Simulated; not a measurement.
System: Li₃In₂, space group R-3m (No. 166).

Starting cell:
```yaml
crystal:
  lattice:
    - [2.37400, 1.37063, 4.91333]
    - [-2.37400, 1.37063, 4.91333]
    - [0.00000, -2.74126, 4.91333]
  atoms:
    - { symbol: In, position: [0.20540, 0.20540, 0.20540] }
    - { symbol: In, position: [0.79460, 0.79460, 0.79460] }
    - { symbol: Li, position: [0.60100, 0.60100, 0.60100] }
    - { symbol: Li, position: [0.39900, 0.39900, 0.39900] }
    - { symbol: Li, position: [0.00000, 0.00000, 0.00000] }
```

Computed with an electronic-structure code: plane-wave DFT, no spin polarisation; energies at scaled volumes of the given cell, shape and fractions fixed, counted from the fit's minimum, third-order Birch-Murnaghan fit. Level: PBE.

| setting | value |
| --- | --- |
| k mesh | 7×7×7 |
| occupations | Fermi–Dirac |
| smearing width | 0.05 eV |
| potentials | built-in PAW |
| wave cutoff | 420 eV |
| density cutoff | 1680 eV |

What does the calculation give for the energy against volume? The volume takes the values 18.03, 18.42, 18.80, 19.18, 19.57, 19.95, 20.34 Å³/atom.

A third-order Birch–Murnaghan fit gives V0 = 19.35 Å³/atom, B0 = 32.2 GPa and B′ = 4.3. The energy is 10.20 meV/atom at volume 18.03 Å³/atom and 4.62 meV/atom at 20.34 Å³/atom; the lowest computed point is at volume 19.18 Å³/atom (0.14 meV/atom).

```
volume (Å³/atom)  energy (meV/atom)
           18.03              10.20
           18.42               4.94
           18.80               1.65
           19.18               0.14
           19.57               0.24
           19.95               1.78
           20.34               4.62
```

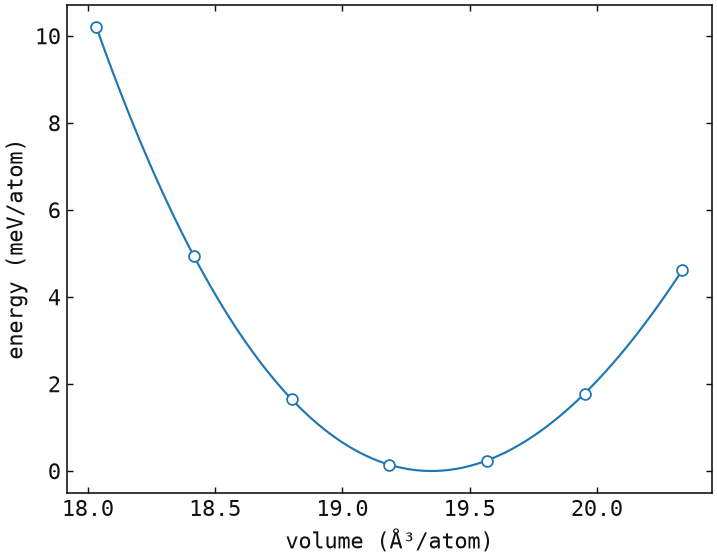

Caveats: the atomic fractions, and in a volume scan the shape, are frozen while scaling, which makes layered, chain and framework solids too stiff.

A run of the PBE equation of state behind this (5 atoms in its input) took 34 s of wall time on one thread of Intel Xeon at 2.3 GHz. The host was shared with other jobs. The program was a development build.
